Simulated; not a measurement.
System: Zr8CN6 (cell with a defect).

Input file:

```
crystal:
  lattice:
    - [0.0, 4.5945978683, -4.5945978683]
    - [4.5945978683, 4.5945978683, 0.0]
    - [4.5945978683, 0.0, -4.5945978683]
  atoms:
    - { symbol: Zr, position: [0.25, 0.75, 0.25] }
    - { symbol: Zr, position: [0.25, 0.25, 0.25] }
    - { symbol: Zr, position: [0.75, 0.75, 0.25] }
    - { symbol: Zr, position: [0.75, 0.25, 0.25] }
    - { symbol: Zr, position: [0.25, 0.75, 0.75] }
    - { symbol: Zr, position: [0.25, 0.25, 0.75] }
    - { symbol: Zr, position: [0.75, 0.75, 0.75] }
    - { symbol: Zr, position: [0.75, 0.25, 0.75] }
    - { symbol: C, position: [0.5, 0.5, 0.0] }
    - { symbol: "N", position: [1.0, 0.5, 0.0] }
    - { symbol: "N", position: [1.0, 0.0, 0.0] }
    - { symbol: "N", position: [0.5, 0.5, 0.5] }
    - { symbol: "N", position: [0.5, 0.0, 0.5] }
    - { symbol: "N", position: [1.0, 0.5, 0.5] }
    - { symbol: "N", position: [1.0, 0.0, 0.5] }
basis:
  ecutwfc: 420
  xc_grid: 2
kpoints:
  mp_grid: { grid: [4, 4, 4], shift: [0.0, 0.0, 0.0] }
hamiltonian:
  xc: pbe
scf:
  occupations: { method: gaussian, width: 0.1 }
output:
  forces: true
  stress: false
  eigenvalues: true
  write_density: true
  write_potential: true
  elf: true
  volumetric_format: npy
relax:
  adjacent_minimum: "off"
  f_tol: 0.02
  max_steps: 60
```

Run with:

```sh
dft run input.yaml --threads 4 --pin off --max-ram 10240MiB --backend cpu --events-out ev --progress --plain --runs-dir out
```

The fields are those of the run's last geometry, not of the input's.

Method: DFT PBE, scalar-relativistic, plane waves, PAW.

Question: What can the converged valence pseudo-density and electron localisation function tell about the bonding?

Answer: Zr–N (2.25 Å): ρ is about 0.51 e/Å³ halfway; the ELF peaks at about 0.80 in the valence shell of N, 0.6 Å from its nucleus, and drops to about 0.20 between the two atoms: no shared electron pair shows on this line.
Zr–C (2.29 Å): ρ is about 0.49 e/Å³ halfway; the ELF peaks at about 0.75 in the valence shell of C, 0.7 Å from its nucleus, and is about 0.20 at the midpoint (no shared electron pair shows on this line).
Zr–Zr (3.17 Å): ρ at the midpoint is about 0.19 e/Å³; the ELF is about 0.15 at the midpoint: no shared electron pair shows on this line.
Zr–N (2.30 Å): ρ is about 0.45 e/Å³ halfway; the ELF peaks at about 0.80 in the valence shell of N, 0.7 Å from its nucleus, and drops to about 0.15 between the two atoms; no shared electron pair shows on this line.
The ELF has a maximum of about 0.75 in the space between the atoms, 2.3 Å from six Zr atoms, on no atom or two-centre bond.

Question: Metal or insulator at this level of theory?

Answer: It has no gap at the Fermi level at this level of theory.

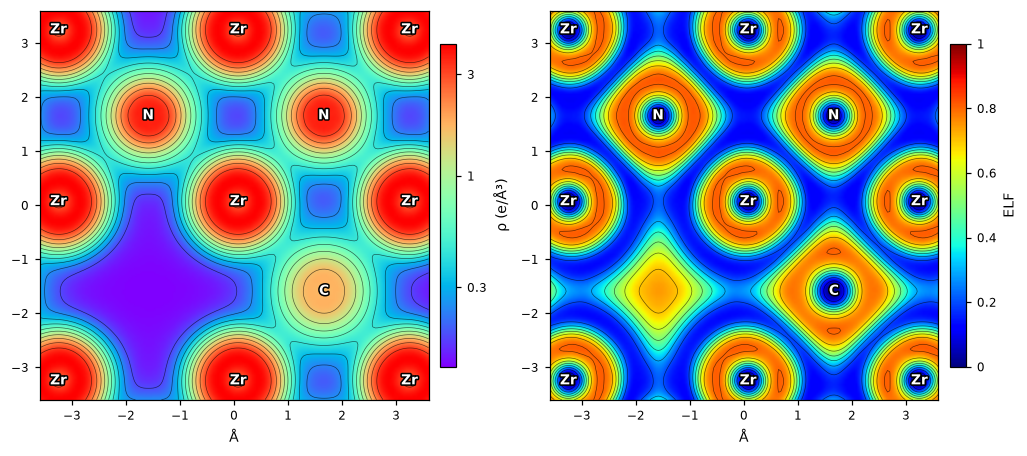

Computed valence pseudo-density and electron localisation function on the (101) plane of the calculation cell, in this order. 

The density is the valence pseudo-density of a PAW calculation; it isn't the true density close to the nuclei.

Timing: a run of the PBE relaxation behind this (15 atoms in its input) took 21 s (wall time) on 4 threads of AMD EPYC 7R13 (Zen 3), with a peak memory of 0.9 GiB. The host was shared, and the program was a development build.
